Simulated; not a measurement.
# PbS (Cmcm): reference runs

Aim: a first look at PbS with PBE, on the cell as given and on a disturbed one.

All numbers are computed with an electronic-structure code; they aren't measurements. Logs are shortened: lines on timing, memory, paths and dates and some standing lists are left out, and cuts for length are marked.

### 1 The crystal as given

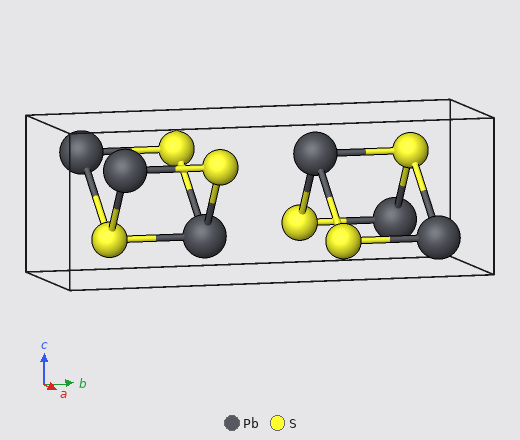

The structure, seen slightly off an axis (lead dark grey, sulfur yellow).

Measurements of this composition are mostly on another form, of space group No. 225.

### 2 Single point, PBE

Input file input.yaml:

```yaml
crystal:
  lattice:
    - [2.079952695, -5.991296865, 0.0]
    - [2.079952695, 5.991296865, 0.0]
    - [0.0, 0.0, 4.27932094]
  atoms:
    - { symbol: Pb, position: [0.13056335, 0.86943665, 0.25] }
    - { symbol: Pb, position: [0.86943665, 0.13056335, 0.75] }
    - { symbol: S, position: [0.35479709, 0.64520291, 0.25] }
    - { symbol: S, position: [0.64520291, 0.35479709, 0.75] }
kpoints:
  mp_grid: { grid: [7, 7, 6] }
scf:
  occupations: { method: fermi_dirac, width: 0.05 }
hamiltonian:
  xc: pbe
  pseudopotentials: { kind: all_electron, lapw: { basis_error: 0.001 } }
output:
  forces: true
  stress: true
  eigenvalues: true
  populations: true
```

Potentials or basis: all-electron LAPW, scalar-relativistic.

The run is started by

```bash
dft run input.yaml --threads 2 --pin off --max-ram 6144MiB --backend cpu --events-out ev --progress --plain --runs-dir out
```

Log:

```text
Warning: RAYON_NUM_THREADS=2 ignored (pool sized by the plan → 2); use --threads N
Pb: projections on atomic orbitals take those of the free atom 1s2 2s2 2p6 3s2 3p6 3d10 4s2 4p6 4d10 4f14 5s2 5p6 5d10 6s2 6p2, of charge +0.00 (hamiltonian.pseudopotentials.projection_atoms)
S: projections on atomic orbitals take those of the free atom 1s2 2s2 2p6 3s2 3p4, of charge +0.00 (hamiltonian.pseudopotentials.projection_atoms)
LAPW: plane waves up to 7.578 Å⁻¹, error target 1.0e-3 eV per atom; small_component_spin mean_spin; S in spheres of 1.163 Å, 14 of its electrons in bands, Dirac shells []; Pb in spheres of 1.523 Å, 36 of its electrons in bands, Dirac shells [] (how accurate: hamiltonian.pseudopotentials.lapw.basis_error, Limitations)
Engine: dft, x86_64-unknown-linux-gnu
Pseudopotentials: kind: all_electron
Pseudopotential: Pb, LAPW, valence charge 36, lapw/all_electron/scalar/gaussian/Pb, Koelling and Harmon's equation, gaussian nucleus
Pseudopotential: S, LAPW, valence charge 14, lapw/all_electron/scalar/gaussian/S, Koelling and Harmon's equation, gaussian nucleus
Functional definition: PBE
  parameter kappa = 0.804
  parameter beta = 0.06672455060314922
  exchange = pbe_x(kappa = kappa, mu = beta*pi^2/3)
  correlation = pbe_c(beta = beta)
Crystal: 4 atoms, lattice volume = 106.654 Å³
Basis set: ecut = 218.78839653595622 eV, 797 PW (Γ), FFT grids on a1+a2, a2, a3, exchange–correlation at level 2
Bands: 60, of which v1, the nominal top of the filled ones, is band 50 counted from 1 (49 counted from 0)
Symmetry: 8 space group operations
Space group: Cmcm (ITA 63), of the structure as read, at distance tolerance 4.7e-5 Å
k-points: 64 of 294
Non-local potential: Pb, projectors of the file, none
Non-local potential: S, projectors of the file, none
Initial density: superposition of atomic densities (chi_scale 0.1, normalization cell, long waves kept (reshape's long-wave potential 0.01 eV rms))
Initial wavefunctions: plane waves of lowest kinetic energy (no species holds an atomic orbital)
Functional: x = pbe(κ = 0.804, μ = 0.2195149727645171), c = pbe(β = 0.06672455060314922)
iter 1 solved again at ethr=3.31e-3 eV; its pass at ethr=1.00e-1 eV (dr2=3.31e0 eV) is discarded
SCF iter   1: F=—  HF=-1157861.595443 eV  |F-HF|=—  |Δ(HF+E_count)|=         —  Δρ=3.59e-2  dr2=3.31e0  ethr=3.31e-3  ⟨swp⟩=2.0  Hψ=23836  notcnv=0
preconditioner: auto → Resta (q_TF=auto, 2.699 Å⁻¹)  ε∞=3.0  [insulator: Δε(μ)=1.901 eV  Ē_g=16.137 eV  σ=0.050 eV  W_gap=1.00  n_scr=38 (ndim 8)  ℏωp=22.7 eV  f_vac=0.064  D(μ)=0.00/eV (n_scr^D=0)  ε∞_Penn≈3.0]
iter 2 solved again at ethr=2.62e-4 eV; its pass at ethr=3.31e-3 eV (dr2=2.62e-1 eV) is discarded
SCF iter   2: F=—  HF=-1157860.589049 eV  |F-HF|=—  |Δ(HF+E_count)|=    1.01e0  Δρ=1.13e-2  dr2=2.62e-1  ethr=2.62e-4  ⟨swp⟩=2.0  Hψ=19660  notcnv=0
SCF iter   3: F=—  HF=-1157860.567702 eV  |F-HF|=—  |Δ(HF+E_count)|=         —  Δρ=6.25e-3  dr2=7.72e-2  ethr=2.62e-4  ⟨swp⟩=2.0  Hψ=10904  notcnv=0
the basis was enlarged: its passes take 323.6 KiB over the memory plan, 2 of 2 planned eigensolver slots
SCF iter   4: F=—  HF=-1157860.576241 eV  |F-HF|=—  |Δ(HF+E_count)|=   8.54e-3  Δρ=1.21e-3  dr2=2.14e-3  ethr=7.72e-5  ⟨swp⟩=2.0  Hψ=11831  notcnv=0  defer=1
SCF iter   5: F=—  HF=-1157860.573222 eV  |F-HF|=—  |Δ(HF+E_count)|=   3.02e-3  Δρ=4.64e-4  dr2=2.00e-4  ethr=2.14e-6  ⟨swp⟩=2.0  Hψ=11194  notcnv=0
SCF iter   6: F=—  HF=-1157860.573447 eV  |F-HF|=—  |Δ(HF+E_count)|=   2.25e-4  Δρ=1.43e-4  dr2=2.11e-5  ethr=2.00e-7  ⟨swp⟩=3.0  Hψ=11725  notcnv=0
SCF iter   7: F=—  HF=-1157860.573486 eV  |F-HF|=—  |Δ(HF+E_count)|=   3.92e-5  Δρ=5.38e-5  dr2=5.53e-6  ethr=2.11e-8  ⟨swp⟩=3.0  Hψ=11827  notcnv=0
SCF iter   8: F=—  HF=-1157860.573489 eV  |F-HF|=—  |Δ(HF+E_count)|=   2.62e-6  Δρ=1.52e-5  dr2=3.24e-7  ethr=5.53e-9  ⟨swp⟩=3.0  Hψ=11770  notcnv=0
SCF iter   9: F=-1157860.573489 eV  HF=-1157860.573489 eV  |F-HF|=3.75e-8  |Δ(HF+E_count)|=   6.12e-7  Δρ=4.34e-6  dr2=2.82e-8  ethr=3.24e-10  ⟨swp⟩=3.0  Hψ=11830  notcnv=0
SCF 1 converged in 9 iterations: F = -1157860.573489 eV  dr2 = 2.82e-8
SCF converged after 9 iterations
Free energy (F): -1157860.573489 eV
Harris-Foulkes:  -1157860.573489 eV  (|F-HF|=3.75e-8)
Internal energy: -1157860.573489 eV  (E = F + TS)
E sigma→0 (E₀):  -1157860.573489 eV
Entropy (-TS):   -0.000000 eV (-0.000 meV/atom)
Fermi energy:    11.074231 eV
--- Per-component energies (eV) ---
  E_band       = -7093.385004
  E_kinetic    = 1331765.179897
  E_xc         = -22556.534418
  E_electrostatic = -2467069.218968  (all electrons and nuclei)
  E_smearing   = -0.000000  (= −TS)
  E_closure    = 0.000000  (closes the sum)
  E_atoms      = -1157843.251586  (free atoms, spherical and without spin; not in F)
  Σ components = -1157860.573489   (vs F -1157860.573489, Δ=0.00e0)
  Basis errors (estimates in eV, not in F): energy 4.9e-4 per atom: plane waves 4.4e-4 (2.5e-4 summed), levels above the bands 2.4e-74, relativity 9.0e-8, radial functions 4.6e-5, core shells 1.0e-7; eigenvalues (radial functions only) 1.5e-5; not estimated: angular momenta, meshes, grids; target (lapw.basis_error) 1.0e-3; muffin-tin radii S 1.163 Å, Pb 1.523 Å
--- Forces (eV/Å), atoms counted from 1 ---
  atom   1  Pb     0.00000000     0.07514537     0.00000000
  atom   2  Pb     0.00000000    -0.07514537     0.00000000
  atom   3  S      0.00000000    -0.10149707     0.00000000
  atom   4  S      0.00000000     0.10149707     0.00000000
  max |Σ_I F_I| component: 0.00e0 eV/Å
--- Stress (GPa, compression-positive) ---
        0.966287       0.000000       0.000000
        0.000000       1.358405       0.000000
        0.000000       0.000000       0.895897
  P = ⅓ Tr σ = 1.0735 GPa (10.735 kbar)
--- Band table (eV; the first three rows and the last of 64) ---
  k-point 0: bands = ["-194.0865", "-194.0865", "-138.8658", "-138.8658", "-138.8630", "-138.8630", "-138.8600", "-138.8600", "-128.4324", "-128.4324", "-117.4696", "-117.4696", "-117.4694", "-117.4694", "-117.4605", "-117.4605", "-117.4577", "-117.4577", "-117.4506", "-117.4506", "-117.4496", "-117.4496", "-117.4467", "-117.4467", "-70.2871", "-70.2871", "-70.2839", "-70.2838", "-70.2601", "-70.2598", "-5.9256", "-5.8255", "-5.8167", "-5.8149", "-5.7806", "-5.7727", "-5.7642", "-5.7606", "-5.7456", "-5.7028", "-2.4881", "-0.7053", "3.6965", "4.6337", "6.2898", "7.5522", "8.1061", "8.8325", "9.0073", "9.9876", "15.1407", "15.2021", "15.3630", "16.0595", "16.2953", "16.3022", "16.5793", "17.4464", "17.8791", "19.8224"]
  k-point 1: bands = ["-194.0865", "-194.0865", "-138.8658", "-138.8658", "-138.8630", "-138.8630", "-138.8600", "-138.8600", "-128.4324", "-128.4324", "-117.4696", "-117.4696", "-117.4694", "-117.4694", "-117.4605", "-117.4605", "-117.4577", "-117.4577", "-117.4506", "-117.4506", "-117.4496", "-117.4496", "-117.4467", "-117.4467", "-70.2871", "-70.2871", "-70.2839", "-70.2838", "-70.2601", "-70.2598", "-5.9090", "-5.8262", "-5.8192", "-5.8014", "-5.7835", "-5.7812", "-5.7751", "-5.7487", "-5.7407", "-5.7131", "-2.3323", "-0.7130", "3.2932", "4.2523", "6.4532", "7.9776", "8.3077", "8.9998", "9.3654", "9.8191", "14.5138", "14.6526", "14.8375", "15.3150", "15.6873", "15.8250", "16.5187", "18.1948", "18.6906", "20.0272"]
  k-point 2: bands = ["-194.0865", "-194.0865", "-138.8658", "-138.8658", "-138.8630", "-138.8630", "-138.8600", "-138.8600", "-128.4324", "-128.4324", "-117.4696", "-117.4696", "-117.4694", "-117.4694", "-117.4605", "-117.4605", "-117.4577", "-117.4577", "-117.4506", "-117.4506", "-117.4496", "-117.4496", "-117.4467", "-117.4467", "-70.2871", "-70.2871", "-70.2839", "-70.2839", "-70.2600", "-70.2598", "-5.8741", "-5.8319", "-5.8071", "-5.8001", "-5.7993", "-5.7810", "-5.7680", "-5.7403", "-5.7382", "-5.7361", "-1.8967", "-0.8578", "2.7572", "3.4606", "6.9778", "8.3841", "8.8358", "9.3524", "9.7305", "10.0960", "13.0605", "13.2029", "13.5405", "14.2135", "15.4884", "15.5069", "18.0340", "19.3118", "19.7542", "20.5711"]
  k-point 63: bands = ["-194.0865", "-194.0865", "-138.8658", "-138.8658", "-138.8630", "-138.8630", "-138.8600", "-138.8600", "-128.4324", "-128.4324", "-117.4696", "-117.4696", "-117.4694", "-117.4694", "-117.4605", "-117.4605", "-117.4577", "-117.4577", "-117.4506", "-117.4506", "-117.4496", "-117.4496", "-117.4467", "-117.4467", "-70.2871", "-70.2871", "-70.2839", "-70.2839", "-70.2599", "-70.2599", "-5.8573", "-5.8573", "-5.7949", "-5.7949", "-5.7802", "-5.7802", "-5.7482", "-5.7482", "-5.7464", "-5.7464", "-1.2552", "-1.2552", "2.4380", "2.4380", "9.1427", "9.1427", "9.2726", "9.2726", "10.0473", "10.0473", "12.2361", "12.2361", "13.6663", "13.6663", "14.0095", "14.0095", "19.1310", "19.1310", "19.6590", "19.6590"]
--- Löwdin populations: 4 sites ---
  site symbol       q [e]
     0     Pb     81.5224
     1     Pb     81.5224
     2      S     16.4265
     3      S     16.4265
  spilling = 0.000521 (of n_electrons = 196.000000)
```

It took 72 s on 2 threads of Intel Xeon at 2.50GHz (Skylake/Cascade Lake), shared host; peak memory 0.68 GiB.

What came out:

| Item | Value |
| --- | --- |
| Free energy | -1157860.5735 eV |
| Pressure | 1.1 GPa |
| Largest force | 0.101 eV/Å |
| Band gap on the k mesh | 1.25 eV, indirect (least direct gap 1.43 eV) |
| Loewdin charges | Pb +0.48; S -0.43 e |

Forces in eV/Å, atoms in the order of the input:
```
Pb   0.000  0.075  0.000
Pb   0.000 -0.075  0.000
S    0.000 -0.101  0.000
S    0.000  0.101  0.000
```

Levels at points of the mesh, in eV from the valence-band top:
| k point | band 47 | band 48 | band 49 | band 50 | band 51 | band 52 | band 53 | band 54 |
| --- | --- | --- | --- | --- | --- | --- | --- | --- |
| (0.00, 0.00, 0.00) | -2.31 | -1.58 | -1.41 | -0.43 | 4.73 | 4.79 | 4.95 | 5.65 |
| (0.00, 0.00, -0.50) | -1.05 | -1.05 | -0.04 | -0.04 | 1.89 | 1.89 | 2.86 | 2.86 |

Caveat: spin-orbit coupling is left out, which moves the levels of the heavy elements; an odd mesh through Γ misses points on the zone boundary, where band edges often lie.

### 3 Single point, PBE (atoms moved at random, drawn with an rms of 0.05 Å)

Input file input.yaml:

```yaml
crystal:
  lattice:
    - [2.079952695, -5.991296865, 0.0]
    - [2.079952695, 5.991296865, 0.0]
    - [0.0, 0.0, 4.27932094]
  atoms:
    - { symbol: Pb, position: [0.134937, 0.880318, 0.248601] }
    - { symbol: Pb, position: [0.861706, 0.123632, 0.752825] }
    - { symbol: S, position: [0.364489, 0.664839, 0.247152] }
    - { symbol: S, position: [0.638204, 0.348056, 0.752177] }
kpoints:
  mp_grid: { grid: [7, 7, 6] }
scf:
  occupations: { method: fermi_dirac, width: 0.05 }
hamiltonian:
  xc: pbe
  pseudopotentials: { kind: all_electron, lapw: { basis_error: 0.001 } }
output:
  forces: true
  stress: true
  eigenvalues: true
  populations: true
```

Potentials or basis: all-electron LAPW, scalar-relativistic.

The run is started by

```bash
dft run input.yaml --threads 2 --pin off --max-ram 6144MiB --backend cpu --events-out ev --progress --plain --runs-dir out
```

Log:

```text
Warning: RAYON_NUM_THREADS=2 ignored (pool sized by the plan → 2); use --threads N
Pb: projections on atomic orbitals take those of the free atom 1s2 2s2 2p6 3s2 3p6 3d10 4s2 4p6 4d10 4f14 5s2 5p6 5d10 6s2 6p2, of charge +0.00 (hamiltonian.pseudopotentials.projection_atoms)
S: projections on atomic orbitals take those of the free atom 1s2 2s2 2p6 3s2 3p4, of charge +0.00 (hamiltonian.pseudopotentials.projection_atoms)
LAPW: plane waves up to 7.641 Å⁻¹, error target 1.0e-3 eV per atom; small_component_spin mean_spin; S in spheres of 1.153 Å, 14 of its electrons in bands, Dirac shells []; Pb in spheres of 1.513 Å, 36 of its electrons in bands, Dirac shells [] (how accurate: hamiltonian.pseudopotentials.lapw.basis_error, Limitations)
[... 1 set-up line as earlier in the session ...]
[... 65 lines left out ...]
  k-point 147: bands = ["-194.0947", "-194.0749", "-138.8753", "-138.8710", "-138.8659", "-138.8549", "-138.8511", "-138.8475", "-128.4447", "-128.4238", "-117.4827", "-117.4826", "-117.4729", "-117.4702", "-117.4628", "-117.4618", "-117.4617", "-117.4615", "-117.4586", "-117.4515", "-117.4487", "-117.4408", "-117.4397", "-117.4366", "-70.3012", "-70.2964", "-70.2803", "-70.2763", "-70.2702", "-70.2488", "-5.8886", "-5.8312", "-5.8181", "-5.8027", "-5.7884", "-5.7824", "-5.7735", "-5.7576", "-5.7480", "-5.7208", "-1.8013", "-0.8191", "2.5002", "3.8314", "7.2198", "7.9633", "8.3635", "9.3113", "9.6199", "10.1035", "12.8099", "12.9611", "13.4018", "14.7116", "15.4495", "16.0521", "17.9628", "18.7339", "19.4200", "19.8787"]
--- Löwdin populations: 4 sites ---
  site symbol       q [e]
     0     Pb     81.5254
     1     Pb     81.5224
     2      S     16.4227
     3      S     16.4272
  spilling = 0.000522 (of n_electrons = 196.000000)
```

Wall time 4.4 min (2 threads of Intel Xeon at 2.50GHz (Skylake/Cascade Lake), shared host); peak memory 1.1 GiB.

What came out:

```yaml
Free_energy: -1157860.5596 eV
Pressure: 1.2 GPa
Largest_force: 0.273 eV/Å
Band_gap_on_the_k_mesh: 1.23 eV, indirect (least direct gap 1.47 eV)
Loewdin_charges: Pb +0.47, +0.48; S -0.42, -0.43 e
```

Forces in eV/Å, atoms in the order of the input:
```
Pb  -0.033  0.114  0.016
Pb   0.047 -0.036 -0.019
S   -0.140 -0.232  0.035
S    0.127  0.154 -0.032
```

Caveat: spin-orbit coupling is left out, which moves the levels of the heavy elements; an odd mesh through Γ misses points on the zone boundary, where band edges often lie.
